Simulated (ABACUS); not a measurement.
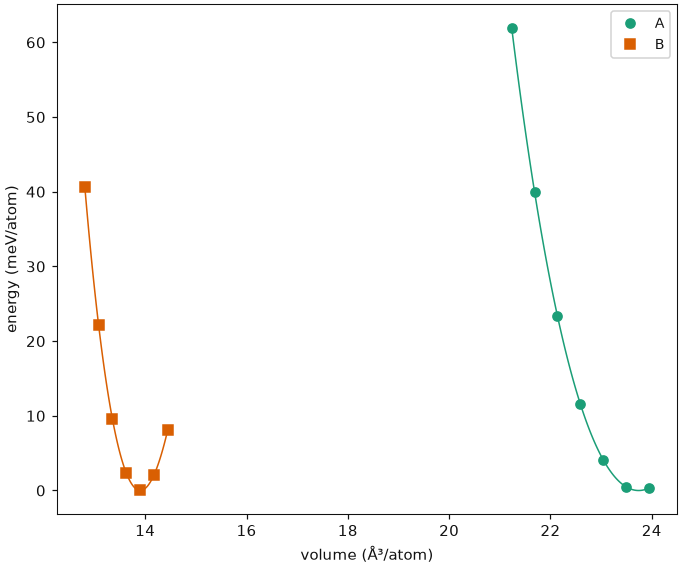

The figure compares two calculations of the energy against volume, each curve from its own zero. The first is for GaAs, space group F-43m (No. 216).

The cell holds 2 atoms.

Method: DFT in plane waves or numerical atomic orbitals with pseudopotentials, no spin polarisation; energies at scaled volumes of the given cell, shape and fractions fixed, counted from the fit's minimum, third-order Birch-Murnaghan fit (ABACUS 3.10.1). Level: PBE.

k mesh 8×8×8; occupations Fermi–Dirac; smearing width 0.05 eV; potentials PseudoDojo NC SR 0.4.1 PBE standard; wave cutoff 1143 eV; density cutoff 4572 eV; program settings basis pw.

In the second, Ga is replaced by B on all its sites, which gives BAs in the same structure.

> Which of A and B is the second calculation, and what did the change do?

B. The equilibrium volume falls from 23.74 to 13.90 Å³/atom (−41 %) and the bulk modulus rises from 60.5 to 131.3 GPa (+117 %).

V0 and the bulk modulus come from third-order Birch–Murnaghan fits.

Run times: 16 timed runs behind this (PBE equation of state; inputs of 2 atoms) took 5.9 to 46 s of wall time each (median 6.5 s), on 4 MPI ranks of Intel Xeon 6975P-C (Granite Rapids) or Intel Xeon Platinum 8375C (Ice Lake). Launch command: `OMP_NUM_THREADS=1 mpirun -np 4 abacus > log`. The hosts were shared, so the times are rough.
